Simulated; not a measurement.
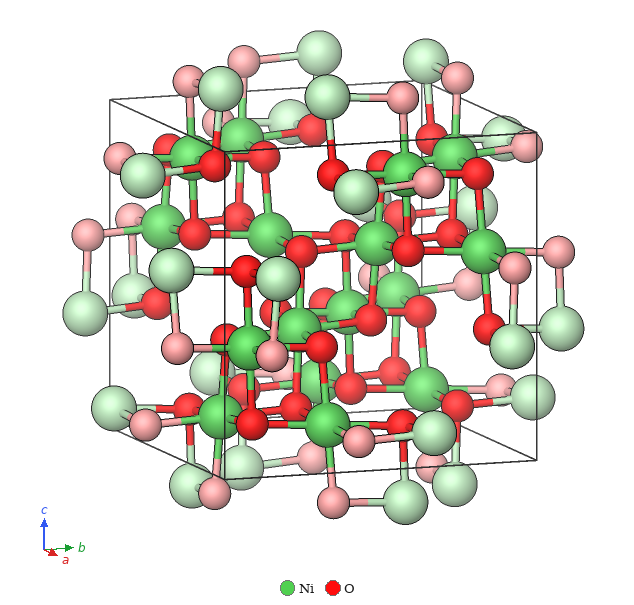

Crystal structure, ball-and-stick style, seen slightly off an axis. The conventional unit cell is outlined; an atom on or near a face, edge or corner is repeated at each equivalent position. Bonds that leave the box are completed with the atoms at their other ends, in fainter colours.

NiO2, space group Fd-3m (No. 227), a = 7.86 Å, b = 7.86 Å, c = 7.86 Å, α = 90.00°, β = 90.00°, γ = 90.00°.

Setup: unnamed code, DFT PBEsol, scalar-relativistic, plane waves, PAW; a basis cut at 420 eV, k-points about 0.23 Å⁻¹ apart, Gaussian smearing of 0.05 eV, no spin polarisation (a spin-restricted run, not always the ground state).

Does the calculation give a band gap?

Answer. A semiconductor at this level, with a gap of 1.16 eV on the k-mesh (the true edges may lie between mesh points, so the gap can be somewhat smaller).

The structure was taken from a structure listed in the Materials Project. Atoms and cell were optimised with the program, DFT PBEsol, scalar-relativistic, plane waves, PAW.

The PBEsol cell relaxation behind this (12 atoms in its input) needed 8 min of wall time on 2 threads of Arm Neoverse V2, with a peak memory of 0.92 GiB. The host was shared, and the program was a development build.
